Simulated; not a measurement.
```yaml
crystal:
  lattice:
    - [7.78740, 0.00000, 0.00000]
    - [-3.89370, 6.74408, 0.00000]
    - [0.00000, 0.00000, 18.94071]
  atoms:
    - { symbol: P, position: [0.00000, 0.00000, 0.21119] }
    - { symbol: P, position: [0.00000, 0.50000, 0.21119] }
    - { symbol: P, position: [0.50000, 0.00000, 0.21119] }
    - { symbol: P, position: [0.50000, 0.50000, 0.21119] }
    - { symbol: Al, position: [0.16667, 0.33333, 0.25315] }
    - { symbol: Al, position: [0.16667, 0.83333, 0.25315] }
    - { symbol: Al, position: [0.66667, 0.33333, 0.25315] }
    - { symbol: Al, position: [0.66667, 0.83333, 0.25315] }
    - { symbol: P, position: [0.16667, 0.33333, 0.39284] }
    - { symbol: P, position: [0.16667, 0.83333, 0.39284] }
    - { symbol: P, position: [0.66667, 0.33333, 0.39284] }
    - { symbol: P, position: [0.66667, 0.83333, 0.39284] }
    - { symbol: Al, position: [0.33333, 0.16667, 0.35929] }
    - { symbol: Al, position: [0.33333, 0.66667, 0.35929] }
    - { symbol: Al, position: [0.83333, 0.16667, 0.35929] }
    - { symbol: Al, position: [0.83333, 0.66667, 0.35929] }
    - { symbol: Mg, position: [0.25000, 0.66667, 0.52750] }
```

A point of a scan over the structure, not its minimum; not relaxed (largest force 0.6 eV/Å); PAW files of the earlier set (soft_1).

All numbers below come from DFT PBE, scalar-relativistic, plane waves, PAW.

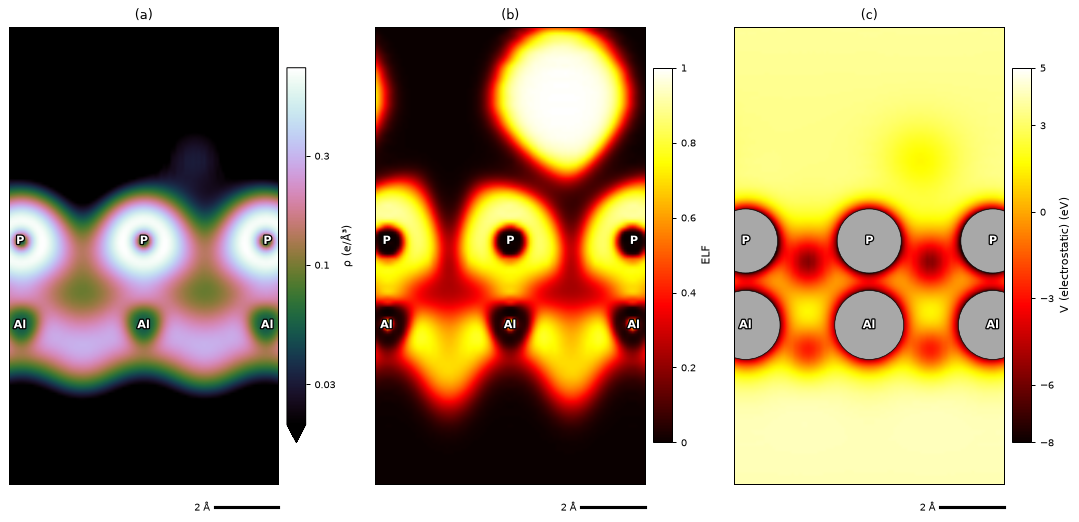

MgAl8P8 (slab). (a) valence charge density (pseudo); (b) electron localisation function; (c) electrostatic potential energy of an electron on the (11̄0) plane of the calculation cell, a cut from vacuum to vacuum. Grey discs cover the atomic cores in the potential map.

In a PAW calculation such maps are meaningful between the atoms, not at the nuclei.

What does the map show?

Answer. The plane passes through Al and P nuclei. Al–P (2.65 Å): the density is about 0.31 e/Å³ at the midpoint; the ELF peaks at about 0.75 in the valence shell of P, 0.9 Å from its nucleus, and is about 0.70 at the midpoint. The density dies away to nearly zero in the vacuum. Outside the cores the potential energy rises away from the atoms and is highest in the vacuum; its zero is arbitrary.

The PBE relaxation behind this (17 atoms in its input) took 4.3 min (wall time) on one thread of Arm Neoverse V1, with a peak memory of 1.3 GiB. Launch command: `dft run input.yaml --threads 1 --pin off --max-ram 3072MiB --backend cpu --events-out ev --progress --plain --runs-dir out`. The host was shared, and the program was a development build.
